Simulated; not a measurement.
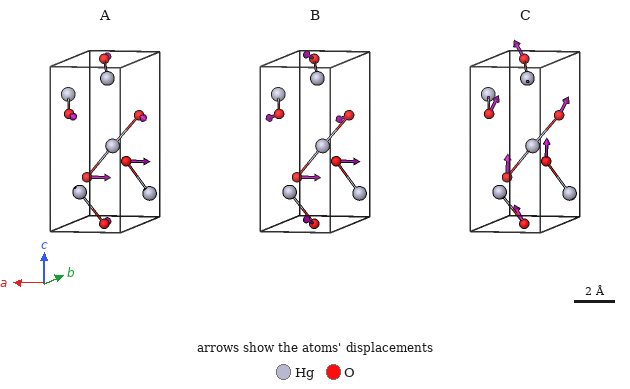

Modes of crystalline HgO relaxed at 6 GPa, space group P3₁21 (No. 152), at the zone centre (one member of each degenerate set). The purple arrows give the relative displacements of the atoms. The picture is a ball-and-stick view of the cell of the calculation, seen from a free direction.

All numbers below come from DFT PBE, scalar-relativistic, plane waves, PAW.

Frequencies are those without the non-analytic (LO–TO) term.

> Give the symmetry species and the selection rules of each.

A is E, infrared- and Raman-active by symmetry (421 cm⁻¹). B is A₁, Raman-active by symmetry (361 cm⁻¹). C is A₂, infrared-active by symmetry (536 cm⁻¹).

Cost: the PBE phonon run behind this took 6.4 min (wall time) on 2 threads (processor not recorded). The program was a development build.
